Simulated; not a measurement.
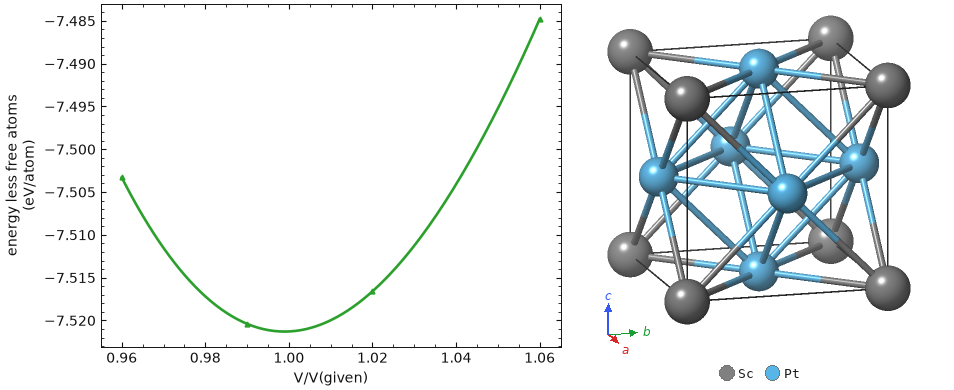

Plotted: energy less free atoms against V/V(given) for ScPt₃, space group Pm-3m (No. 221). The conventional cell is drawn beside the plot.

Structure:
```cif
data_structure
_symmetry_space_group_name_H-M 'P 1'
_symmetry_Int_Tables_number 1
_cell_length_a 3.9540
_cell_length_b 3.9540
_cell_length_c 3.9540
_cell_angle_alpha 90.000
_cell_angle_beta 90.000
_cell_angle_gamma 90.000
_cell_volume 61.82
loop_
_atom_site_label
_atom_site_type_symbol
_atom_site_fract_x
_atom_site_fract_y
_atom_site_fract_z
_atom_site_occupancy
Sc1 Sc 0.00000 0.00000 0.00000 1
Pt1 Pt 0.00000 0.50000 0.50000 1
Pt2 Pt 0.50000 0.00000 0.50000 1
Pt3 Pt 0.50000 0.50000 0.00000 1
```

Calculation: periodic Kohn-Sham DFT of a crystal at fixed atoms, scaled to the stated factor times the given cell; pressure positive in compression, energy less spherical unpolarised free atoms. Level: PBEsol.

- method: all-electron LAPW
- relativity: scalar
- k mesh: 9×9×9
- occupations: Fermi–Dirac
- smearing width: 0.03 eV
- basis error target: 0.5 (meV/atom)
- nucleus: Gaussian

V(given) is 15.45 Å³/atom.

From this curve and the settings, what does the calculation give for the pressure at the same points?

The pressure falls from 10.0 GPa at V/V(given) 0.96 to −11.7 GPa at 1.06, and changes sign near 1.00.

```json
{"V/V(given)": "0.96", "pressure (GPa)": "10.0"}
{"V/V(given)": "0.99", "pressure (GPa)": "2.1"}
{"V/V(given)": "1.02", "pressure (GPa)": "-4.5"}
{"V/V(given)": "1.06", "pressure (GPa)": "-11.7"}
```

Keep in mind: no spin-orbit coupling on heavy atoms.

Time and hardware: 4 timed runs behind this (inputs of 4 atoms) took 1.7 to 1.8 min of wall time each, on one thread of Arm Neoverse V1. Launch command: `dft run input.yaml --threads 1 --pin off --max-ram 4096MiB --backend cpu --events-out ev --progress --plain --runs-dir out`. The hosts were shared, and the program was a development build.
